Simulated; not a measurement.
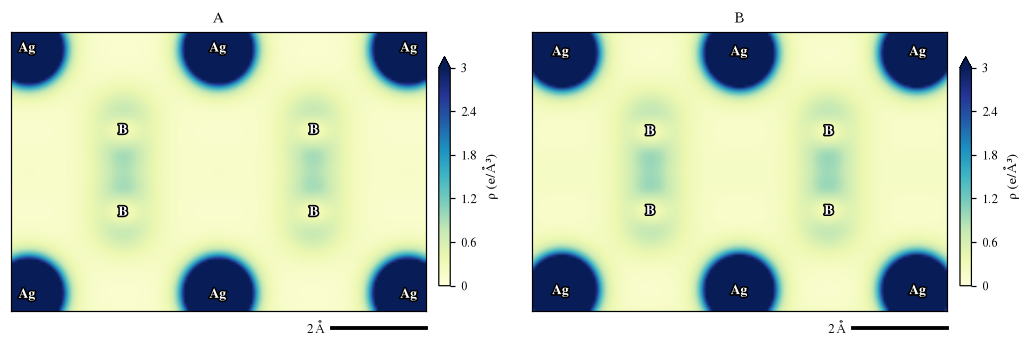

AgB₂. The valence pseudo-density of two cells that differ in size and shape, on the (110) plane of each (indices in the axes of the calculation cell), at one length scale and on one colour scale; one has 9.4 and the other 10.7 Å³ an atom.

Theory: DFT PBE, scalar-relativistic, plane waves, PAW.

The density is the valence pseudo-density of a PAW calculation; it isn't the true density close to the nuclei.

> Which panel shows the smaller cell, and what does the compression change?

Panel B is the smaller cell, by 12 % in volume. From the larger cell to the smaller, Ag–B goes from 2.68 to 2.54 Å, and the density at its midpoint from 0.23 to 0.3 e/Å³; B–B goes from 1.74 to 1.69 Å, and the density at its midpoint from 0.88 to 0.96 e/Å³; the pressure goes from 0.0 to 24 GPa.

Of two timed runs behind this (inputs of 3 atoms), the shorter needed 61 s of wall time and the longer 84 s, on one thread of Intel Xeon at 2.5 GHz (Skylake/Cascade Lake). The hosts were shared with other jobs. The program was a development build.
